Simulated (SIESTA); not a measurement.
## Energy of HfTe2 along an even scaling of the cell

System: HfTe2 (P-3m1, 3 atoms in the cell).
Method: Kohn-Sham DFT of a periodic cell, PBEsol, PseudoDojo 0.4 standard, converted to PSML, no spin polarisation (SIESTA 5.4.2).

The 7 runs differ only in the geometry, by an even scaling of the cell at fixed fractional positions. The structure derives from a Materials Project entry.

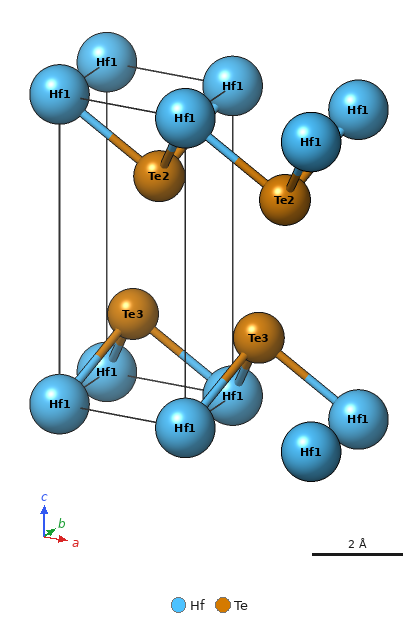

Figure 1. The structure of run 4 (ball-and-stick view of the cell of the calculation, repeated 2 × 1 × 1, seen slightly off an axis; atoms are numbered from 1 in the order of the input). An atom can appear more than once, as a periodic image.

**Input of run 4**
```
SystemName                      HfTe2
SystemLabel                     HfTe2
NumberOfSpecies                 2
NumberOfAtoms                   3
%block ChemicalSpeciesLabel
  1  72 Hf
  2  52 Te
%endblock ChemicalSpeciesLabel

LatticeConstant                 1.0 Ang
%block LatticeVectors
     3.9924001523     0.0000000000     0.0000000000
    -1.9962000762     3.4575199540     0.0000000000
     0.0000000000     0.0000000000     7.0323627100
%endblock LatticeVectors
AtomicCoordinatesFormat         Fractional
%block AtomicCoordinatesAndAtomicSpecies
     0.0000000000     0.0000000000     0.0000000000  1  Hf
     0.6666666667     0.3333333333     0.7526993500  2  Te
     0.3333333333     0.6666666667     0.2473006500  2  Te
%endblock AtomicCoordinatesAndAtomicSpecies

%block kgrid.MonkhorstPack
    8   0   0  0.0
    0   8   0  0.0
    0   0   4  0.0
%endblock kgrid.MonkhorstPack
XC.Functional                   GGA
XC.Authors                      PBEsol
PAO.BasisSize                   DZP
PAO.EnergyShift                 0.003 Ry
Mesh.Cutoff                     800 Ry
OccupationFunction              FD
ElectronicTemperature           0.05 eV
MaxSCFIterations                120
SCF.MustConverge                false
SCF.Mixer.Method                Pulay
SCF.Mixer.Weight                0.25
SCF.Mixer.History               8
SCF.DM.Tolerance                5.0e-05
SCF.H.Tolerance                 1.0e-03 eV
WriteForces                     true
Charge.Mulliken                 end
Charge.Hirshfeld                end
Charge.Voronoi                  end
SaveRho                         true
SaveElectrostaticPotential      true
%block PAO.Basis
  Hf 5
  n=5 0 2
    3.241 0.000
  n=6 0 2
    8.114 0.000
  n=5 1 2
    3.929 0.000
  n=6 1 1
    8.114
  n=5 2 2
    7.842 0.000
  Te 4
  n=5 0 2
    5.613 0.000
  n=5 1 2
    7.253 0.000
  n=4 2 2
    3.260 0.000
  n=5 2 1
    7.253
%endblock PAO.Basis
```

Command:
```bash
siesta < HfTe2.fdf > HfTe2.out 2>&1
```

Run 2 has the same physical settings and fractional positions; its lattice vectors (Å) are:
```
   3.938442    0.000000    0.000000
  -1.969221    3.410791    0.000000
   0.000000    0.000000    6.937319
```

**Results, with one run withheld**

```csv
run,volume per atom (Å³),"free energy per atom, from the lowest run given (meV)",pressure (GPa)
1,30.416,5.55,2.14
2,31.063,?,?
3,31.711,0.00,−0.71
4,32.358,5.38,−1.93
5,33.005,15.64,−3.09
6,33.652,30.08,−4.03
7,34.299,48.23,−4.96
```

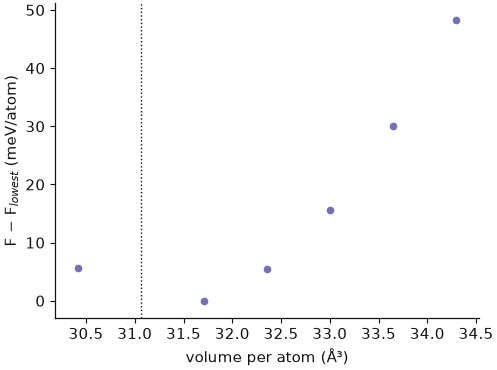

Figure 2. Free energy per atom of the runs given; the dotted line marks run 2.

Fit the runs given and predict run 2.

A cubic polynomial in V^(−2/3) (the Birch–Murnaghan form), fitted to the 6 runs given, misses them by at most 0.05 meV per atom. With x = V^(−2/3) − 0.09813 Å⁻², it reads F = 7.72 − 7045.7 x + 1.4429e+06 x² + 3.6574e+06 x³ (meV per atom). At run 2 it gives −0.21 meV per atom, and the run itself gives −0.13. The slope of the fit gives a pressure −dF/dV of 0.66 GPa there, and the run prints 0.69 GPa. The fit has its minimum at 31.364 Å³ per atom, where V d²F/dV² gives 67.5 GPa. Cell shape and fractional positions are held, so this is the stiffness under even scaling; the relaxed bulk modulus wasn't computed and can be far lower in a crystal of layers, chains or molecules like this one.

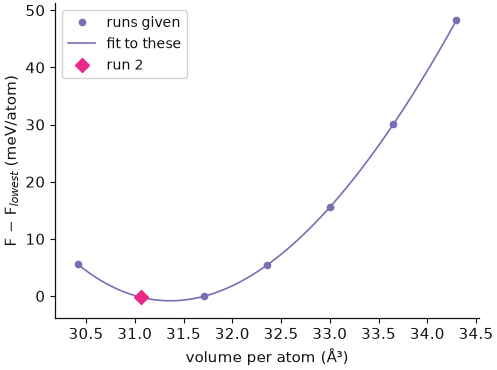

Figure 3. The fit and the withheld run.

**Some lines of the output (run 2)**
```
[...]
outcell: Cell volume (Ang**3)        :     93.1904
stepf: Fermi-Dirac step function
siesta: Etot    =     -7229.834402
siesta: FreeEng =     -7229.835221
        iscf     Eharris(eV)        E_KS(eV)     FreeEng(eV)     dDmax    Ef(eV) dHmax(eV)
siesta: E_KS(eV) =            -7232.4566
siesta: E_KS - E_eggbox =     -7232.4566
siesta: Etot    =     -7232.456620
siesta: FreeEng =     -7232.463500
siesta:         Fermi =      -4.492488
siesta: Cell volume =         93.190417 Ang**3
    Orbital volume contribution        =           3.323032 eV
```

Notes: Points of doubt noted for this run: mulliken charges of long orbitals. Spin–orbit coupling is left out, which matters for Hf. With a small basis of atomic orbitals these values can differ much from converged plane-wave results.

Run times: 7 timed runs behind this (PBEsol single point; inputs of 3 atoms) needed 51 to 57 s of wall time each (median 53 s), on one thread of Intel Xeon 6975P-C (Granite Rapids). The hosts were shared with other jobs, which can slow a run.
